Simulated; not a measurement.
**Geometry relaxation, with input and output: Zn4HO4 (part 4 of 4)**

The same run, continued: Zn4HO4 (slab, 9 atoms in the cell); DFT LDA, scalar-relativistic, plane waves, PAW, PAW set soft_1, spin-polarised; cutoff 420 eV, 9×9×1 k-mesh, Gaussian smearing of 0.05 eV, collinear spins. The structure derives from an entry of the Crystallography Open Database. The input holds or restrains some coordinates.

Geometry of the input (Å; fractional positions):
```
3.1873  0.0000  0.0000
-1.5937  2.7603  0.0000
0.0000  0.0000  23.6872
O  0.3333  0.6667  0.1689
Zn 0.6667  0.3333  0.1953
O  0.6667  0.3333  0.2776
Zn 0.3333  0.6667  0.3041
O  0.3333  0.6667  0.3900
Zn 0.6667  0.3333  0.4102
O  0.6667  0.3333  0.4989
Zn 0.3333  0.6667  0.5145
H  0.3333  1.1667  0.5270
```

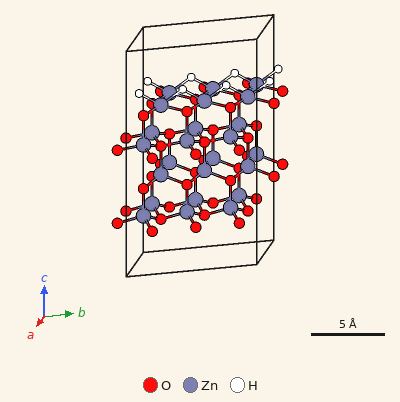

Figure 1. The geometry at step 5 of the log (ball-and-stick view of the 2 × 3 repeat of the cell, with the vacuum cut short, seen slightly off an axis; bonded neighbours outside the cell are drawn too).

### What the program printed, continued
```
relax step   9: F+E_penalty+E_count = -15219.64067475 eV  Δ(F+E_penalty+E_count) = -2.875e-3 eV  max|allowed force component| = 2.496e-3 eV/Å  Δτ_max = 0.0616 Å  (10 SCF iters, accepted)
WARN: The output density's exchange-correlation potential varies sharply where the density is thin. Do not read a vacuum level from v_tot or v_xc, or from such a field of the output density. On a cell that repeats whose density bears no net charge and no dipole along the vacuum's axis use v_es (v_loc + v_h of the components); under efield.dipole_correction with no amplitude use v_es + v_field, which holds any external_charges[].barrier, or the levels of the report's work_function block, which leave it out; under a non-zero efield.amplitude the vacuum is tilted and has no level; on a cell that repeats and bears such a dipole with no correction it is tilted too, and efield.dipole_correction with no amplitude gives each side of its ramp a level where efield: is served; in a cell that repeats whose density bears a net charge (total_charge, or a fill off its count) it is curved and has none; of a slab under crystal.periodic whose density bears no net charge use v_es, which has a level on each side, short of where the two are joined; of another it falls or rises all the way out and has none; of a slab beside external_charges read slab_vacuum_level instead, which it has where they leave it neutral. The grid or the basis barely resolves most such structure, and the values can differ between equally converged runs; as a rule a tighter scf.convergence.dr2_threshold does not remove it. Where the density itself ripples (under the LDA too) a higher basis.ecutwfc lessens it. The files hold the spikes' plane waves up to the density's cutoff. Files: v_tot_of_output_density and the like, and their columns of v_z.tsv (output.write_potential); v_xc_of_output_density and the like, and their columns of v_comp_z.tsv (output.write_potential_components). Measured: with its Gaussian average of σ = 0.25 Å subtracted twice, the exchange-correlation potential is over 0.1 eV at 192 of the grid points where the equally averaged density (valence and model cores) is under 1e-3 e/Å³, and 0.364 eV at the most among them, at an averaged density of 2.3e-5 e/Å³. The input density's (outcome.potential() and, of a run that writes arrays, v_tot and v_xc) is over 0.1 eV, so measured, at 204 points of its own thin density, 0.364 eV at the most. See output.write_potential in the manual, Limitations
SCF converged after 10 iterations
Magnetization: 0.8016 μB (36.9008 up, 36.0992 down)
Absolute magnetization: 0.8272 μB (∫|ρ↑−ρ↓|, with the PAW one-centre terms)
Spin contamination: 0.0070 ħ² per cell (⟨S²⟩ above its minimum at these occupations)
Per-site moments (μB) at R_I (Å): [(0.10820313881801445, 0.8018673979061524), (0.03277666259521716, 0.8018673979061524), (0.001401250411644988, 0.8018673979061525), (0.0007247373852075249, 0.8018673979061525), (0.0023878799655163894, 0.7843333204031155), (0.004342398994774003, 0.7843333204031155), (0.089611576039446, 0.7741713427918459), (0.02088275595430753, 0.7741713427918459), (0.3764567291321919, 0.8488791700923097)]
Free energy (F): -15219.640675 eV
Harris-Foulkes:  -15219.640675 eV  (|F-HF|=8.48e-9)
Internal energy: -15219.637340 eV  (E = F + TS)
E sigma→0 (E₀):  -15219.639007 eV
Entropy (-TS):   -0.003335 eV (-0.371 meV/atom)
Fermi energy:    -0.463592 eV
Dipole field:    D = 0.096066 V/Å  (p = 0.110639 e·Å, saw-weighted, corrected)
Work function:   Φ+ = 6.1767 eV   Φ− = 8.4523 eV
Levels:          The Fermi level and band energies are counted from a zero that moves with the ramp; work functions are not
--- Per-component energies (eV) ---
  E_band       = -491.900976
  E_kinetic    = 1271.527686
  E_local      = -79335.474511  (includes V_loc(G=0)·N_el)
  E_nonlocal   = 3521.683176
  E_hartree    = 38250.680682
  E_xc         = -597.892400
  E_vxc        = -575.593798  (∫ρ·V_xc dr)
  E_paw        = -7913.172299  (= ΣΔE_a)
  E_vpaw       = -1874.799656  (= ΣTr[D̂ρ^β])
  E_aug_tail   = 0.001498  (compensation charges beyond the density's cutoff)
  E_efield     = 0.005314  (sawtooth field / dipole correction)
  E_vefield    = -0.627558  (∫n·V_field dr)
  E_ewald      = 29576.387254
  E_core_change = 6.616260  (= ΣΔE_core)
  E_smearing   = -0.003335  (= −TS)
  E_closure    = 0.000000  (closes the sum)
  Σ components = -15219.640675   (vs F -15219.640675, Δ=0.00e0)
--- Forces (eV/Å), atoms counted from 1 ---
  atom   1  O      0.00016909     0.00009762     1.46165170
  atom   2  Zn    -0.00014421    -0.00008326    -1.95114669
  atom   3  O     -0.00029270    -0.00016899     1.17857372
  atom   4  Zn     0.00046003     0.00026560    -0.56033380
  atom   5  O      0.00574838     0.00331883    -0.34261401
  atom   6  Zn     0.00908452     0.00524495     0.45647731
  atom   7  O      0.34586403     0.19968469    -1.72342706
  atom   8  Zn    -0.06319886    -0.03648788     1.48316195
  atom   9  H     -0.29768983    -0.17187130    -0.00249602
  max |Σ_I F_I| component: 1.53e-4 eV/Å
--- Band table (eV; the first three rows and the last of 50) ---
  k-point 0 ↑: bands = ["-20.0948", "-19.6531", "-18.7663", "-16.9987", "-8.3526", "-8.2907", "-8.0453", "-8.0446", "-7.9350", "-7.7439", "-7.0969", "-7.0607", "-7.0607", "-6.6766", "-6.6603", "-6.4667", "-6.4616", "-6.3723", "-6.0719", "-6.0718", "-5.8120", "-5.8120", "-5.3985", "-4.9439", "-4.9439", "-4.8093", "-3.4917", "-2.2756", "-2.2746", "-2.1807", "-1.9734", "-1.9719", "-1.4297", "-1.4297", "-1.0033", "-0.1533", "-0.1532", "0.4538", "1.9395", "2.9408", "4.2940", "5.3532", "6.7437", "7.2806", "7.7635", "8.6088"]
  k-point 1 ↑: bands = ["-20.0195", "-19.5960", "-18.7068", "-16.9416", "-8.3806", "-8.2595", "-8.1323", "-7.9789", "-7.8783", "-7.7032", "-7.1049", "-7.0328", "-7.0074", "-6.7663", "-6.6637", "-6.4772", "-6.4621", "-6.1609", "-6.0849", "-6.0155", "-5.8137", "-5.8047", "-5.3833", "-4.9863", "-4.9478", "-4.6693", "-3.4760", "-2.7550", "-2.5602", "-2.4748", "-2.1584", "-2.0864", "-1.7144", "-1.5659", "-0.8754", "-0.6297", "-0.2844", "0.8730", "2.3671", "3.4252", "4.6946", "5.5746", "6.7904", "7.4253", "7.8699", "8.4240"]
  k-point 2 ↑: bands = ["-19.8216", "-19.4509", "-18.5527", "-16.7944", "-8.4947", "-8.2620", "-8.0532", "-7.8091", "-7.7948", "-7.6162", "-7.1778", "-6.9042", "-6.8690", "-6.8005", "-6.6728", "-6.4631", "-6.4426", "-6.0801", "-5.9543", "-5.8711", "-5.8049", "-5.7068", "-5.3373", "-4.9842", "-4.9513", "-4.4584", "-3.8975", "-3.5841", "-3.1083", "-2.9917", "-2.7986", "-2.5795", "-1.9186", "-1.6926", "-1.5206", "-0.8060", "-0.6199", "1.7805", "3.2129", "4.3910", "5.3840", "6.1114", "6.4194", "7.6544", "7.9417", "8.4036"]
  k-point 24 ↓: bands = ["-19.2455", "-19.1266", "-18.2140", "-16.2979", "-8.4071", "-8.1878", "-7.5863", "-7.3968", "-7.3550", "-7.3299", "-7.0452", "-6.6406", "-6.6010", "-6.5714", "-6.4676", "-6.3969", "-6.3267", "-6.1577", "-5.8557", "-5.7581", "-5.7410", "-5.6028", "-5.5034", "-5.3276", "-5.0462", "-4.8702", "-4.6016", "-4.4200", "-4.2192", "-3.9632", "-3.7281", "-3.1983", "-2.9684", "-2.3310", "-1.4969", "-0.7558", "-0.0148", "4.1396", "4.5485", "5.2822", "6.1837", "6.7759", "6.7877", "7.1308", "7.7131", "8.3041"]
--- Relaxed structure (9 steps of the walk, 9 accepted, 0 SCFs on fresh bases) ---
  F+E_penalty+E_count = -15219.64067475 eV   max|allowed force component| = 2.496e-3 eV/Å
  atoms:
    - { symbol: O, position: [0.3333333333, 0.6666666666499997, 0.16886774049999997] }
    - { symbol: Zn, position: [0.6666666667000001, 0.33333333334999987, 0.1953153449] }
    - { symbol: O, position: [0.6666666667000001, 0.33333333334999987, 0.27763619559999997] }
    - { symbol: Zn, position: [0.3333333333, 0.6666666666499997, 0.3040838] }
    - { symbol: O, position: [0.3333333333, 0.6666666666499997, 0.39000770749999997] }
    - { symbol: Zn, position: [0.6666666667000001, 0.33333333334999987, 0.4102106352] }
    - { symbol: O, position: [0.6666666667000001, 0.33333333334999987, 0.49894017339999996] }
    - { symbol: Zn, position: [0.3333333333, 0.6666666666499997, 0.514505246] }
    - { symbol: H, position: [0.33333333329999976, 1.1666666666499999, 0.5766504789624687] }
--- Löwdin populations: 9 sites ---
  site symbol       q [e]    m [muB]
     0      O      7.0668     0.1360
     1     Zn     10.4949     0.0177
     2      O      7.2582     0.0018
     3     Zn     10.5782    -0.0001
     4      O      7.2707     0.0030
     5     Zn     10.5676     0.0010
     6      O      7.2264     0.0939
     7     Zn     10.5912     0.0011
     8      H      1.2208     0.5402
  spilling = 0.009935 (of n_electrons = 73.000000)
```

### File populations.tsv
```
# site	symbol	l	j	q_up	q_dn
# orbitals = lowdin
# n_electrons = 73.000000
# spilling = 0.009935
0	O	0_2S	-	0.945639	0.944666
0	O	1_2P	-	2.655765	2.520770
1	Zn	0_4S	-	0.282923	0.288030
1	Zn	2_3D	-	4.973387	4.950556
2	O	0_2S	-	0.932823	0.933104
2	O	1_2P	-	2.697194	2.695092
3	Zn	0_4S	-	0.300464	0.301017
3	Zn	2_3D	-	4.988600	4.988106
4	O	0_2S	-	0.928673	0.929275
4	O	1_2P	-	2.708153	2.704551
5	Zn	0_4S	-	0.296635	0.297567
5	Zn	2_3D	-	4.987667	4.985750
6	O	0_2S	-	0.939770	0.935138
6	O	1_2P	-	2.720381	2.631074
7	Zn	0_4S	-	0.310353	0.319566
7	Zn	2_3D	-	4.985751	4.975486
8	H	0_1S	-	0.880474	0.340321
```

### Trajectory as extended XYZ (Å, eV, eV/Å), 9 frames, from step=1 to step=9
```
9
Lattice="3.1873 0.0000 0.0000 -1.5937 2.7603 0.0000 0.0000 0.0000 23.6872" Properties=species:S:1:pos:R:3:forces:R:3 step=1 energy=-15218.23997
O     0.0000    1.8402    4.0000    0.0001   0.0001   1.6733
Zn    1.5937    0.9201    4.6265   -0.0001   0.0000  -2.2890
O     1.5937    0.9201    6.5764   -0.0022  -0.0013   1.5640
Zn    0.0000    1.8402    7.2029    0.0001   0.0001  -1.0658
O     0.0000    1.8402    9.2382   -0.0154  -0.0089   0.2490
Zn    1.5937    0.9201    9.7167   -0.0131  -0.0075  -0.5259
O     1.5937    0.9201   11.8185    1.0516   0.6072  -3.0288
Zn    0.0000    1.8402   12.1872   -0.0443  -0.0256   1.2685
H    -0.7968    3.2204   12.4826   -0.9768  -0.5640   2.1545
9
Lattice="3.1873 0.0000 0.0000 -1.5937 2.7603 0.0000 0.0000 0.0000 23.6872" Properties=species:S:1:pos:R:3:forces:R:3 step=2 energy=-15218.45612
O     0.0000    1.8402    4.0000   -0.0001  -0.0001   1.6488
Zn    1.5937    0.9201    4.6265    0.0002   0.0001  -2.2584
O     1.5937    0.9201    6.5764   -0.0018  -0.0011   1.5370
Zn    0.0000    1.8402    7.2029    0.0003   0.0002  -1.0227
O     0.0000    1.8402    9.2382   -0.0092  -0.0053   0.1977
Zn    1.5937    0.9201    9.7167   -0.0080  -0.0046  -0.4270
O     1.5937    0.9201   11.8185    0.9284   0.5360  -3.0413
Zn    0.0000    1.8402   12.1872   -0.0586  -0.0338   1.1689
H    -0.7968    3.2204   12.5808   -0.8512  -0.4914   2.1969
9
Lattice="3.1873 0.0000 0.0000 -1.5937 2.7603 0.0000 0.0000 0.0000 23.6872" Properties=species:S:1:pos:R:3:forces:R:3 step=3 energy=-15218.87481
O     0.0000    1.8402    4.0000   -0.0004  -0.0002   1.5998
Zn    1.5937    0.9201    4.6265    0.0004   0.0002  -2.1878
O     1.5937    0.9201    6.5764   -0.0012  -0.0007   1.4622
Zn    0.0000    1.8402    7.2029    0.0005   0.0003  -0.9154
O     0.0000    1.8402    9.2382    0.0007   0.0004   0.0629
Zn    1.5937    0.9201    9.7167    0.0038   0.0022  -0.2122
O     1.5937    0.9201   11.8185    0.9102   0.5255  -2.9879
Zn    0.0000    1.8402   12.1872   -0.1036  -0.0598   1.1745
H    -0.7968    3.2204   12.7758   -0.8103  -0.4678   2.0036
9
Lattice="3.1873 0.0000 0.0000 -1.5937 2.7603 0.0000 0.0000 0.0000 23.6872" Properties=species:S:1:pos:R:3:forces:R:3 step=4 energy=-15219.22026
O     0.0000    1.8402    4.0000   -0.0006  -0.0003   1.5513
Zn    1.5937    0.9201    4.6265    0.0005   0.0003  -2.1100
O     1.5937    0.9201    6.5764   -0.0011  -0.0006   1.3732
Zn    0.0000    1.8402    7.2029    0.0005   0.0003  -0.7984
O     0.0000    1.8402    9.2382    0.0037   0.0021  -0.0790
Zn    1.5937    0.9201    9.7167    0.0122   0.0070   0.0065
O     1.5937    0.9201   11.8185    0.8560   0.4942  -2.8579
Zn    0.0000    1.8402   12.1872   -0.1248  -0.0721   1.3981
H    -0.7968    3.2204   12.9708   -0.7465  -0.4310   1.5162
9
Lattice="3.1873 0.0000 0.0000 -1.5937 2.7603 0.0000 0.0000 0.0000 23.6872" Properties=species:S:1:pos:R:3:forces:R:3 step=5 energy=-15219.45865
O     0.0000    1.8402    4.0000   -0.0008  -0.0005   1.5119
Zn    1.5937    0.9201    4.6265    0.0007   0.0004  -2.0402
O     1.5937    0.9201    6.5764   -0.0011  -0.0006   1.2874
Zn    0.0000    1.8402    7.2029    0.0004   0.0002  -0.6920
O     0.0000    1.8402    9.2382    0.0034   0.0020  -0.2015
Zn    1.5937    0.9201    9.7167    0.0192   0.0111   0.1987
O     1.5937    0.9201   11.8185    0.7320   0.4226  -2.6595
Zn    0.0000    1.8402   12.1872   -0.1408  -0.0813   1.6776
H    -0.7968    3.2204   13.1658   -0.6130  -0.3539   0.9176
9
Lattice="3.1873 0.0000 0.0000 -1.5937 2.7603 0.0000 0.0000 0.0000 23.6872" Properties=species:S:1:pos:R:3:forces:R:3 step=6 energy=-15219.58310
O     0.0000    1.8402    4.0000   -0.0009  -0.0005   1.4838
Zn    1.5937    0.9201    4.6265    0.0008   0.0004  -1.9872
O     1.5937    0.9201    6.5764   -0.0011  -0.0006   1.2196
Zn    0.0000    1.8402    7.2029    0.0003   0.0002  -0.6098
O     0.0000    1.8402    9.2382    0.0017   0.0010  -0.2931
Zn    1.5937    0.9201    9.7167    0.0200   0.0115   0.3507
O     1.5937    0.9201   11.8185    0.5726   0.3306  -2.3694
Zn    0.0000    1.8402   12.1872   -0.1324  -0.0764   1.8578
H    -0.7968    3.2204   13.3658   -0.4611  -0.2662   0.3474
9
Lattice="3.1873 0.0000 0.0000 -1.5937 2.7603 0.0000 0.0000 0.0000 23.6872" Properties=species:S:1:pos:R:3:forces:R:3 step=7 energy=-15219.62631
O     0.0000    1.8402    4.0000    0.0002   0.0001   1.4659
Zn    1.5937    0.9201    4.6265   -0.0002  -0.0001  -1.9597
O     1.5937    0.9201    6.5764   -0.0004  -0.0002   1.1896
Zn    0.0000    1.8402    7.2029    0.0005   0.0003  -0.5740
O     0.0000    1.8402    9.2382    0.0061   0.0035  -0.3316
Zn    1.5937    0.9201    9.7167    0.0101   0.0058   0.4219
O     1.5937    0.9201   11.8185    0.4459   0.2574  -1.9402
Zn    0.0000    1.8402   12.1872   -0.0808  -0.0467   1.4995
H    -0.7968    3.2204   13.5258   -0.3814  -0.2202   0.2285
9
Lattice="3.1873 0.0000 0.0000 -1.5937 2.7603 0.0000 0.0000 0.0000 23.6872" Properties=species:S:1:pos:R:3:forces:R:3 step=8 energy=-15219.63780
O     0.0000    1.8402    4.0000    0.0002   0.0001   1.4610
Zn    1.5937    0.9201    4.6265   -0.0001  -0.0001  -1.9497
O     1.5937    0.9201    6.5764   -0.0002  -0.0001   1.1767
Zn    0.0000    1.8402    7.2029    0.0004   0.0003  -0.5579
O     0.0000    1.8402    9.2382    0.0057   0.0033  -0.3433
Zn    1.5937    0.9201    9.7167    0.0085   0.0049   0.4659
O     1.5937    0.9201   11.8185    0.3070   0.1772  -1.6289
Zn    0.0000    1.8402   12.1872   -0.0562  -0.0324   1.4648
H    -0.7968    3.2204   13.7208   -0.2652  -0.1531  -0.0889
9
Lattice="3.1873 0.0000 0.0000 -1.5937 2.7603 0.0000 0.0000 0.0000 23.6872" Properties=species:S:1:pos:R:3:forces:R:3 step=9 energy=-15219.64068
O     0.0000    1.8402    4.0000    0.0002   0.0001   1.4617
Zn    1.5937    0.9201    4.6265   -0.0001  -0.0001  -1.9511
O     1.5937    0.9201    6.5764   -0.0003  -0.0002   1.1786
Zn    0.0000    1.8402    7.2029    0.0005   0.0003  -0.5603
O     0.0000    1.8402    9.2382    0.0057   0.0033  -0.3426
Zn    1.5937    0.9201    9.7167    0.0091   0.0052   0.4565
O     1.5937    0.9201   11.8185    0.3459   0.1997  -1.7234
Zn    0.0000    1.8402   12.1872   -0.0632  -0.0365   1.4832
H    -0.7968    3.2204   13.6592   -0.2977  -0.1719  -0.0025
```

### Key numbers

| quantity | value |
| --- | --- |
| outcome | converged under the restraints of the input |
| electrons treated | 73 |
| free energy | −15219.6407 eV |
| work function, top face | 6.18 eV |
| work function, bottom face | 8.45 eV |
| Fermi energy | −0.464 eV |
| gap on the k-point mesh | none (metallic) |
| net moment of the cell | 0.80 μB |
| integrated absolute moment | 0.83 μB |
| final volume | 208.40 Å³ |
| work function (upper face) | 6.18 eV |
| largest force (length of the vector) at the end, held atoms and coordinates included | 1.951 eV/Å |
| hardware | 4 threads of Arm Neoverse N1, 98 GiB of memory available, shared host |
| wall time | 14 min (CPU time 53 min) |
| peak memory | 1.3 GiB |

### Notes

The electronic state found may not be the lowest one. Notes on the run: a screening estimate came out negative during mixing; the PAW datasets were made with another functional; starting moments were lost or changed; the exchange-correlation potential is rough where the density is thin.
